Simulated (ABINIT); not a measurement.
Positron calculation, with input and output: ZnO (part 2 of 2)

The same run, continued: ZnO (P6₃mc, 4 atoms in the cell); Kohn-Sham DFT of a periodic cell, LDA, JTH PAW LDA v2.0, no spin polarisation (ABINIT 10.8.3); cutoff 489.81 eV, 6×6×4 k-mesh, fermi-dirac of 0.05 eV. The structure derives from an entry of the Crystallography Open Database.

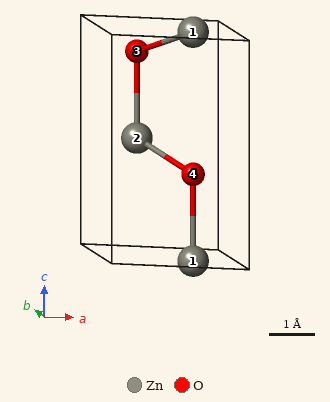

The structure as given in the input (ball-and-stick view of the cell of the calculation, seen slightly off an axis; atoms are numbered from 1 in the order of the input).

### Log, continued
```
 cartesian forces (eV/Angstrom) at end:
    1     -0.00000000000000    -0.00000000000000    -0.05244462960739
    2      0.00000000000000     0.00000000000000    -0.05244462960739
    3     -0.00000000000000    -0.00000000000000     0.05244462960739
    4     -0.00000000000000    -0.00000000000000     0.05244462960739
 frms,max,avg= 3.0278921E-02 5.2444630E-02   0.000E+00  0.000E+00  1.511E-03 e/A
 length scales=  6.140302218721  6.140302218721  9.837364301173 bohr
              =  3.249308000000  3.249308000000  5.205709000000 angstroms
 Fermi (or HOMO) energy (hartree) =   0.22823   Average Vxc (hartree)=  -0.39231
 Eigenvalues (hartree) for nkpt=  21  k points:
 kpt#   1, nband= 22, wtk=  0.00694, kpt=  0.0000  0.0000  0.0000 (reduced coord)
  -0.44074   -0.41224    0.00199    0.00199    0.00334    0.00486    0.00916    0.00916
   0.04463    0.04463    0.05265    0.05265    0.06290    0.18397    0.18397    0.21142
   0.21410    0.21410    0.24046    0.39986    0.51245    0.67809
      occupation numbers for kpt#   1
   2.00000    2.00000    2.00000    2.00000    2.00000    2.00000    2.00000    2.00000
   2.00000    2.00000    2.00000    2.00000    2.00000    2.00000    2.00000    1.99979
   1.99908    1.99908    0.00256    0.00000    0.00000    0.00000
 prteigrs : prtvol=0 or 1, do not print more k-points.

--- !EnergyTerms
iteration_state     : {dtset: 1, }
comment             : Components of total free energy in Hartree
kinetic             :  2.83226196041892E+01
hartree             :  4.02563166376587E+01
xc                  : -9.24058822278956E+00
Ewald energy        : -1.08873348688041E+02
psp_core            :  2.66397992050408E+00
local_psp           : -1.48793245931697E+02
PAW spherical_terms :  3.42689406309105E+01
internal            : -1.61395326049265E+02
'-kT*entropy'       : -5.58835799860070E-07
total_energy        : -1.61395326608101E+02
total_energy_eV     : -4.39179057062929E+03
...

--- !EnergyTermsDC
iteration_state     : {dtset: 1, }
comment             : '"Double-counting" decomposition of free energy'
band_energy         :  5.32983422276846E-01
Ewald energy        : -1.08873348688041E+02
psp_core            :  2.66397992050408E+00
xc_dc               : -3.76970184932574E+01
PAW spherical_terms : -1.80219249819431E+01
internal            : -1.61395328820460E+02
'-kT*entropy'       : -5.58835799860070E-07
total_energy_dc     : -1.61395329379296E+02
total_energy_dc_eV  : -4.39179064603736E+03
...

--- !EnergyTermsWithPAWCore
iteration_state     : {dtset: 1, }
comment             : 'Components of total free energy, including PAW core contributions'
Total energy        : -3.73646652489973E+03
Total energy DC     : -3.73646652767093E+03
Total energy (eV)   : -1.01674433804225E+05
Total energy DC (eV): -1.01674433879633E+05
...

 Cartesian components of stress tensor (hartree/bohr^3)
  sigma(1 1)=  3.52662184E-04  sigma(3 2)=  0.00000000E+00
  sigma(2 2)=  3.52662183E-04  sigma(3 1)=  0.00000000E+00
  sigma(3 3)=  2.92966466E-04  sigma(2 1)=  0.00000000E+00

-Cartesian components of stress tensor (GPa)         [Pressure= -9.7902E+00 GPa]
- sigma(1 1)=  1.03756797E+01  sigma(3 2)=  0.00000000E+00
- sigma(2 2)=  1.03756796E+01  sigma(3 1)=  0.00000000E+00
- sigma(3 3)=  8.61937102E+00  sigma(2 1)=  0.00000000E+00

================================================================================
== DATASET  2 ==================================================================

--- !DatasetInfo
iteration_state: {dtset: 2, }
dimensions: {natom: 4, nkpt: 1, mband: 1, nsppol: 1, nspinor: 1, nspden: 1, mpw: 583, }
cutoff_energies: {ecut:  18.0, pawecutdg:  36.0, }
electrons: {nelect:   1.00000000E+00, charge:   0.00000000E+00, occopt:   2.00000000E+00, tsmear:   1.00000000E-02, }
meta: {optdriver: 0, ionmov: 0, optcell: 0, iscf: 17, paral_kgb: 0, }
...

 mkfilename : getden/=0, take file _DEN from output of DATASET   1.

 Exchange-correlation functional for the present dataset will be:
  LDA: Perdew-Wang 92 LSD fit to Ceperley-Alder data - ixc=7
  J.P.Perdew and Y.Wang, PRB 45, 13244 (1992)

 Real(R)+Recip(G) space primitive vectors, cartesian coordinates (Bohr,Bohr^-1):
 R(1)=  6.1403022  0.0000000  0.0000000  G(1)=  0.1628584  0.0940264  0.0000000
 R(2)= -3.0701511  5.3176577  0.0000000  G(2)=  0.0000000  0.1880527  0.0000000
 R(3)=  0.0000000  0.0000000  9.8373643  G(3)=  0.0000000  0.0000000  0.1016532
 Unit cell volume ucvol=  3.2120987E+02 bohr^3
 Angles (23,13,12)=  9.00000000E+01  9.00000000E+01  1.20000000E+02 degrees

 Coarse grid specifications (used for wave-functions):

 getcut: wavevector=  0.0000  0.0000  0.0000  ngfft=  24  24  40
         ecut(hartree)=     18.000   => boxcut(ratio)=   2.04654

 Fine grid specifications (used for densities):

 getcut: wavevector=  0.0000  0.0000  0.0000  ngfft=  36  36  54
         ecut(hartree)=     36.000   => boxcut(ratio)=   2.03235

--- Pseudopotential description ------------------------------------------------
- pspini: atom type   1  psp file is ./Zn.LDA_PW-JTH.xml
 Pseudopotential format is: paw10
 basis_size (lnmax)=  6 (lmn_size= 18), orbitals=   0   0   1   1   2   2
 Spheres core radius: rc_sph= 2.30769763
 Shapefunction is SIN type: shapef(r)=[sin(pi*r/rshp)/(pi*r/rshp)]**2
 Radius for shape functions =  1.80965103
 Compensation charge density is not taken into account in XC energy/potential

- pspini: atom type   2  psp file is ./O.LDA_PW-JTH.xml
 Pseudopotential format is: paw10
 basis_size (lnmax)=  4 (lmn_size=  8), orbitals=   0   0   1   1
 Spheres core radius: rc_sph= 1.41465230
 Shapefunction is SIN type: shapef(r)=[sin(pi*r/rshp)/(pi*r/rshp)]**2
 Radius for shape functions =  1.20231231
 Compensation charge density is not taken into account in XC energy/potential

--------------------------------------------------------------------------------

================================================================================

--- !BeginCycle
iteration_state: {dtset: 2, }
solver: {iscf: 17, nstep: 80, nline: 4, wfoptalg: 10, }
tolerances: {toldfe: 1.00E-09, }
...

     iter   Etot(hartree)      deltaE(h)  residm     nres2
 ETOT  1  -161.33832208214    -1.613E+02 1.637E+02 2.078E+00
 ETOT  2  -161.63370669376    -2.954E-01 9.249E+01 1.566E-01
 ETOT  3  -161.73009925755    -9.639E-02 3.366E+00 4.778E-02
 ETOT  4  -161.79060960167    -6.051E-02 3.947E+01 1.051E-01
 ETOT  5  -161.82511068346    -3.450E-02 6.593E-01 8.812E-02
 ETOT  6  -161.84244872504    -1.734E-02 9.608E+00 3.446E-01
 ETOT  7  -161.85147649069    -9.028E-03 1.827E-01 5.856E-02
 ETOT  8  -161.85612938789    -4.653E-03 2.512E+00 5.407E-02
 ETOT  9  -161.85866505567    -2.536E-03 5.536E-02 8.203E-02
 ETOT 10  -161.86005013196    -1.385E-03 7.396E-01 8.761E-03
 ETOT 11  -161.86082057986    -7.704E-04 1.744E-02 8.618E-04
 ETOT 12  -161.86125416415    -4.336E-04 2.311E-01 6.585E-04
 ETOT 13  -161.86149951576    -2.454E-04 5.593E-03 7.752E-04
 ETOT 14  -161.86163870493    -1.392E-04 7.394E-02 6.742E-05
 ETOT 15  -161.86171786789    -7.916E-05 1.813E-03 1.414E-04
 ETOT 16  -161.86176301042    -4.514E-05 2.394E-02 2.114E-04
 ETOT 17  -161.86178878173    -2.577E-05 5.913E-04 1.002E-05
 ETOT 18  -161.86180352678    -1.475E-05 7.810E-03 5.860E-05
 ETOT 19  -161.86181196949    -8.443E-06 1.939E-04 4.048E-05
 ETOT 20  -161.86181681304    -4.844E-06 2.563E-03 4.750E-05
 ETOT 21  -161.86181959354    -2.781E-06 6.392E-05 5.011E-05
 ETOT 22  -161.86182119263    -1.599E-06 8.457E-04 4.442E-05
 ETOT 23  -161.86182211285    -9.202E-07 2.116E-05 1.328E-06
 ETOT 24  -161.86182264334    -5.305E-07 2.804E-04 7.527E-08
 ETOT 25  -161.86182294935    -3.060E-07 7.038E-06 5.373E-06
 ETOT 26  -161.86182312619    -1.768E-07 9.344E-05 5.245E-06
 ETOT 27  -161.86182322846    -1.023E-07 2.352E-06 2.843E-06
 ETOT 28  -161.86182328771    -5.925E-08 3.130E-05 8.768E-07
 ETOT 29  -161.86182332206    -3.435E-08 7.900E-07 5.449E-08
 ETOT 30  -161.86182334202    -1.996E-08 1.054E-05 3.247E-10
 ETOT 31  -161.86182335362    -1.161E-08 2.669E-07 1.262E-10
 ETOT 32  -161.86182336039    -6.764E-09 3.571E-06 3.109E-10
 ETOT 33  -161.86182336433    -3.945E-09 9.070E-08 5.900E-10
 ETOT 34  -161.86182336664    -2.307E-09 1.218E-06 8.674E-10
 ETOT 35  -161.86182336799    -1.351E-09 3.105E-08 1.000E-09
 ETOT 36  -161.86182336878    -7.930E-10 4.186E-07 1.186E-09
 ETOT 37  -161.86182336925    -4.661E-10 1.071E-08 1.120E-09

 At SCF step   37, etot is converged :
  for the second time, diff in etot=  4.661E-10 < toldfe=  1.000E-09

--- !ResultsGS
iteration_state: {dtset: 2, }
comment   : Summary of ground state results
lattice_vectors:
- [  6.1403022,   0.0000000,   0.0000000, ]
- [ -3.0701511,   5.3176577,   0.0000000, ]
- [  0.0000000,   0.0000000,   9.8373643, ]
lattice_lengths: [   6.14030,    6.14030,    9.83736, ]
lattice_angles: [ 90.000,  90.000, 120.000, ] # degrees, (23, 13, 12)
lattice_volume:   3.2120987E+02
convergence: {deltae: -4.661E-10, res2:  1.120E-09, residm:  1.071E-08, diffor:  0.000E+00, }
etotal    :  -1.61861823E+02
entropy   :   0.00000000E+00
fermie    :  -4.66493990E-01
cartesian_stress_tensor: null
pressure_GPa: null
xred      :
- [  6.6667E-01,   3.3333E-01,   0.0000E+00, Zn]
- [  3.3333E-01,   6.6667E-01,   5.0000E-01, Zn]
- [  3.3333E-01,   6.6667E-01,   8.7901E-01,  O]
- [  6.6667E-01,   3.3333E-01,   3.7901E-01,  O]
cartesian_forces: null
force_length_stats: {min: null, max: null, mean: null, }
...

 Integrated electronic density in atomic spheres:
 ------------------------------------------------
 Atom  Sphere_radius  Integrated_density
    1        2.30770          0.06382337
    2        2.30770          0.06382337
    3        1.41465          0.01376415
    4        1.41465          0.01376415

--------------------------------------------------------------------------------
 Results for electron-positron annihilation:

 # Zero-positron density limit of Arponen and Pajanne fitted by Sterne & Kaiser
   Ref.: P.A. Sterne and J.H. Kaiser, Phys. Rev. B 43, 13892 (1991)
 # Enhancement factor of Sterne & Kaiser
   Ref.: P.A. Sterne and J.H. Kaiser, Phys. Rev. B 43, 13892 (1991)

 Positron lifetime                         (ps)   =  1.62682995E+02
 Positron lifetime with IPM for core elec. (ps)   =  1.64019150E+02
 Annihilation rate                         (ns-1) =  6.14692396E+00
 Annihilation rate with IPM for core elec. (ns-1) =  6.09684907E+00

 Annihilation rate core/valence decomposition:
   Core    contribution to ann.rate          (ns-1) =  3.89817790E-01
   Valence contribution to ann.rate          (ns-1) =  5.75710617E+00
   Core    contribution to ann.rate with IPM (ns-1) =  3.14967570E-01
   Valence contribution to ann.rate with IPM (ns-1) =  5.78188150E+00

 Annihilation rate PAW decomposition:
   Plane-wave contribution to ann.rate          (ns-1) =  5.72825888E+00
   Plane-wave valence contribution to ann.rate  (ns-1) =  5.69008374E+00
   On-site core contribution to ann.rate        (ns-1) =  3.51642650E-01
   On-site valence contribution to ann.rate     (ns-1) =  6.70224325E-02
   Plane-wave contribution to ann.rate with IPM (ns-1) =  5.71474426E+00
   Plane-wave core contrb. to ann.rate with IPM (ns-1) =  1.23345040E-02

      (*) IPM=Independent particle Model

================================================================================

 ----iterations are completed or convergence reached----

 Mean square residual over all n,k,spin=   10.710E-09; max=  10.710E-09
 reduced coordinates (array xred) for    4 atoms
       0.666666666667      0.333333333333      0.000000000000
       0.333333333333      0.666666666667      0.500000000000
       0.333333333333      0.666666666667      0.879010000000
       0.666666666667      0.333333333333      0.379010000000
 rms dE/dt=  0.0000E+00; max dE/dt=  0.0000E+00; dE/dt below (all hartree)
    1       0.000000000000      0.000000000000      0.000000000000
    2       0.000000000000      0.000000000000      0.000000000000
    3       0.000000000000      0.000000000000      0.000000000000
    4       0.000000000000      0.000000000000      0.000000000000

 cartesian coordinates (angstrom) at end:
    1      1.62465400000000     0.93799442425686     0.00000000000000
    2     -0.00000000000000     1.87598884851371     2.60285450000000
    3     -0.00000000000000     1.87598884851371     4.57587026809000
    4      1.62465400000000     0.93799442425686     1.97301576809000
 length scales=  6.140302218721  6.140302218721  9.837364301173 bohr
              =  3.249308000000  3.249308000000  5.205709000000 angstroms
 Fermi (or HOMO) energy (hartree) =  -0.46649   Average Vxc (hartree)=  -0.33666
 Eigenvalues (hartree) for nkpt=   1  k points:
 kpt#   1, nband=  1, wtk=  1.00000, kpt=  0.0000  0.0000  0.0000 (reduced coord)
  -0.46649

--- !EnergyTerms
iteration_state     : {dtset: 2, }
comment             : Components of total free energy in Hartree
kinetic             :  1.13495347939782E-01
local_psp           : -1.00639918233262E+00
PAW spherical_terms :  5.27651004430103E-02
positronic          : -8.40138733949838E-01
electronic          : -1.61395329379296E+02
electron_positron_interaction:  3.73644604216490E-01
total_energy        : -1.61861823509030E+02
total_energy_eV     : -4.40448459798301E+03
...

--- !EnergyTermsDC
iteration_state     : {dtset: 2, }
comment             : '"Double-counting" decomposition of free energy'
band_energy         : -4.66493989952769E-01
PAW spherical_terms :  0.00000000000000E+00
electron_positron_dc: -3.73644604215783E-01
positronic          : -8.40138594168574E-01
electronic          : -1.61395329379296E+02
electron_positron_interaction:  3.73644604216490E-01
total_energy_dc     : -1.61861823369248E+02
total_energy_dc_eV  : -4.40448459417937E+03
...

== END DATASET(S) ==============================================================
================================================================================

 -outvars: echo values of variables after computation  --------
            acell      6.1403022187E+00  6.1403022187E+00  9.8373643012E+00 Bohr
           etotal1    -1.6139532938E+02
           etotal2    -1.6186182337E+02
            fcart1    -7.0163197243E-28 -4.0508740815E-28 -1.0198856667E-03
                       7.0163197243E-28  4.0508740815E-28 -1.0198856667E-03
                      -0.0000000000E+00 -0.0000000000E+00  1.0198856667E-03
                      -0.0000000000E+00 -0.0000000000E+00  1.0198856667E-03
            fcart2     9.9999999999E+99  9.9999999999E+99  9.9999999999E+99
                       9.9999999999E+99  9.9999999999E+99  9.9999999999E+99
                       9.9999999999E+99  9.9999999999E+99  9.9999999999E+99
                       9.9999999999E+99  9.9999999999E+99  9.9999999999E+99
            rprim      1.0000000000E+00  0.0000000000E+00  0.0000000000E+00
                      -5.0000000000E-01  8.6602540380E-01  0.0000000000E+00
                       0.0000000000E+00  0.0000000000E+00  1.0000000000E+00
           strten1     3.5266218355E-04  3.5266218324E-04  2.9296646640E-04
                       0.0000000000E+00  0.0000000000E+00  0.0000000000E+00
           strten2     9.9999999999E+99  9.9999999999E+99  9.9999999999E+99
                       9.9999999999E+99  9.9999999999E+99  9.9999999999E+99
           xangst      1.6246540000E+00  9.3799442426E-01  0.0000000000E+00
                      -6.0124275928E-17  1.8759888485E+00  2.6028545000E+00
                      -6.0124275928E-17  1.8759888485E+00  4.5758702681E+00
                       1.6246540000E+00  9.3799442426E-01  1.9730157681E+00
             xred      6.6666666667E-01  3.3333333333E-01  0.0000000000E+00
                       3.3333333333E-01  6.6666666667E-01  5.0000000000E-01
                       3.3333333333E-01  6.6666666667E-01  8.7901000000E-01
                       6.6666666667E-01  3.3333333333E-01  3.7901000000E-01
 Calculation completed.
```

This output came from the following input.

### Input
```
# Datasets
ndtset 2

# Pseudopotentials
pp_dirpath "./"
pseudos "Zn.LDA_PW-JTH.xml, O.LDA_PW-JTH.xml"

# Structure
acell 3.249308 3.249308 5.205709 Angstrom
rprim
     1.0000000000     0.0000000000     0.0000000000
    -0.5000000000     0.8660254038     0.0000000000
     0.0000000000     0.0000000000     1.0000000000
ntypat 2
znucl 30 8
natom 4
typat 1 1 2 2
xred
            2/3            1/3            0.0
            1/3            2/3            1/2
            1/3            2/3   0.8790100000
            2/3            1/3   0.3790100000

# Plane-wave basis
ecut 18.0
pawecutdg 36.0

# Exchange and correlation
ixc 7

# SCF cycle
nstep 80

# Output
iomode 3
prteig 0
prtebands 0
prtwf 0

# Dataset 1: electrons
kptopt1 1
ngkpt1 6 6 4
nshiftk1 1
shiftk1 0.0 0.0 0.0
nband1 22
occopt1 3
tsmear1 0.00183747
tolvrs1 1.0e-10
prtden1 1

# Dataset 2: positron in the electrons' density
positron2 1
ixcpositron2 11
getden2 1
kptopt2 0
nkpt2 1
kpt2 0.0 0.0 0.0
nband2 1
occopt2 2
occ2 1.0
posocc2 1.0
toldfe2 1.0e-9
optforces2 0
optstress2 0
prtden2 0
```

Run as:
```bash
abinit run.abi > log 2>&1
```

### Results in brief

```json
{"quantity": "outcome", "value": "converged"}
{"quantity": "space group (tolerance 0.01 Å)", "value": "P6₃mc (186)"}
{"quantity": "electrons treated", "value": "36"}
{"quantity": "free energy", "value": "−4391.7906 eV"}
{"quantity": "positron lifetime (one of the program's estimates)", "value": "162.7 ps"}
{"quantity": "Fermi energy", "value": "6.210 eV"}
{"quantity": "gap on the k-point mesh", "value": "0.72 eV"}
{"quantity": "pressure", "value": "−9.79 GPa"}
{"quantity": "largest force (length of the vector)", "value": "0.052 eV/Å"}
{"quantity": "hardware", "value": "1 thread of Intel Xeon @ 2.70GHz, 189 GiB of memory available, shared host"}
```

Points of doubt noted for this run: cutoff too low for stress; PAW basis incomplete for positron. The cell is under a tension of 9.8 GPa at this level, so it is not at its volume of zero pressure.
